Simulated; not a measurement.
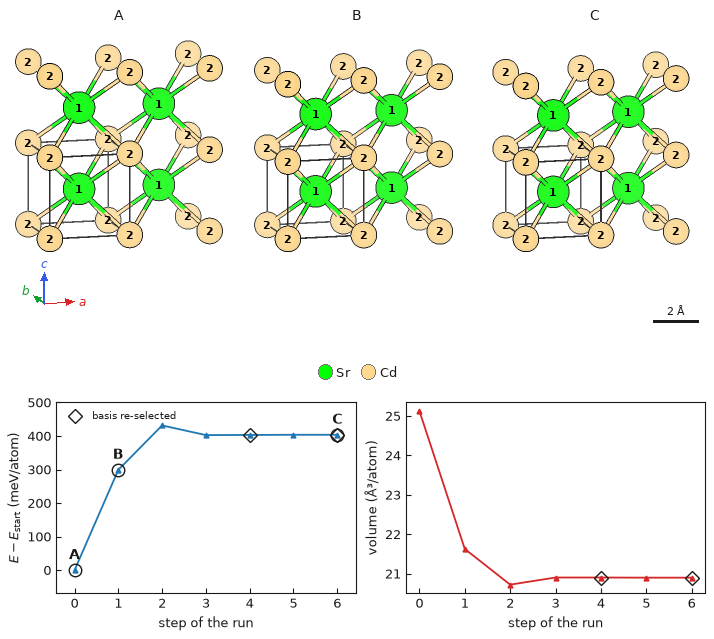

Frames of a relaxation of solid SrCd (set up in Pm-3m), marked on the history of the run. The picture is a ball-and-stick view of the cell of the calculation, repeated 2 × 1 × 2 with one cell outlined, seen slightly off an axis.

Case: relaxed at 25 GPa.

These are results of an electronic-structure code, DFT LDA, scalar-relativistic, plane waves, PAW, not measurements. Settings: plane-wave cutoff 420 eV; k-point mesh 12 × 12 × 12; occupations fermi dirac; smearing width 0.15 eV; target pressure 25 GPa; no spin polarisation; cell and atoms relaxed; force threshold 0.001 eV/Å; at most 60 steps.

Describe the path.

Over 4 accepted moves (6 points after the start) the energy rises by 404 meV per atom. With the target pressure of 25 GPa, the enthalpy E + pV changes by −256 meV per atom. All forces vanish by symmetry, so only the cell relaxes. Pressure: 8.00 GPa at the start and 25.00 GPa at the end. The SCF was repeated twice at an unchanged geometry on a basis and grid sized afresh for the cell, which shifted the energy by 0.4 meV per atom at most. No atom moves by more than 0.005 Å relative to the cell. The drawn cell changes as follows: a = b = c 3.690 → 3.471 Å (−6.0 %); the volume changes by −16.8 %. Among the contacts that change: Sr1–Sr1 3.690 → 3.471 Å, Sr1–Cd2 3.196 → 3.006 Å. The space group stays Pm-3m (No. 221). Energy changes below include the shifts from bases selected anew. From step 0 to 1: volume −13.9 %, energy +299 meV per atom. From step 1 to 6: volume −3.4 %, energy +105 meV per atom.

```tsv
step	E − E(0), meV/atom	pressure, GPa	volume, Å³/atom	note
0	0.00	8.00	25.127	
1	299.23	20.93	21.629	
2	431.56	26.09	20.723	
3	402.80	24.98	20.904	
4	403.20	24.98	20.904	same geometry, new basis
5	403.74	25.00	20.900	
6	403.74	25.00	20.900	same geometry, new basis
```

Cost: the LDA cell relaxation behind this (2 atoms in its input) took 32 s (wall time) on one thread of Arm Neoverse V1, with a peak memory of 0.37 GiB. The command was `dft run input.yaml --threads 1 --pin off --max-ram 3072MiB --backend cpu --events-out ev --progress --plain --runs-dir out`. The host was shared with other jobs. The program was a development build.
